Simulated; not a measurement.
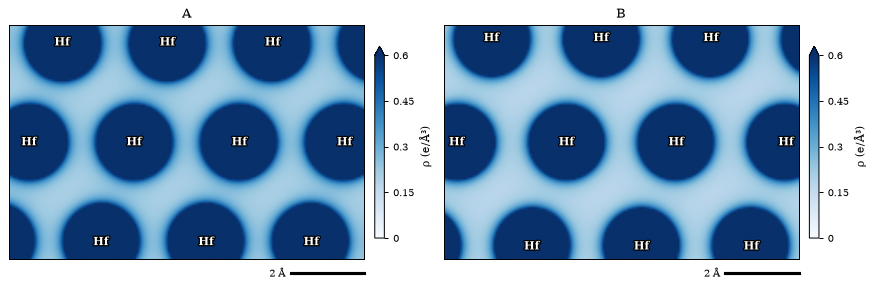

Hf. The valence electron density of two cells that differ in size, on the (001) plane of each (indices in the axes of the calculation cell), at one length scale and on one colour scale; one has 18.2 and the other 20.7 Å³ an atom.

The calculation used DFT LDA, scalar-relativistic, plane waves, PAW.

The density is the valence pseudo-density of a PAW calculation; it isn't the true density close to the nuclei.

Q: Which panel shows the smaller cell, and what does the compression change?

A: Panel A is the smaller cell, by 12 % in volume. From the larger cell to the smaller, the shortest Hf–Hf contact goes from 3.00 to 2.87 Å, and the density at its midpoint from 0.22 to 0.26 e/Å³; the pressure goes from −1.6 to 15 GPa.

Of two timed runs behind this (LDA single point), the shorter took 15 s of wall time and the longer 16 s, on one thread of Arm Neoverse V2. The hosts were shared with other jobs. The program was a development build.
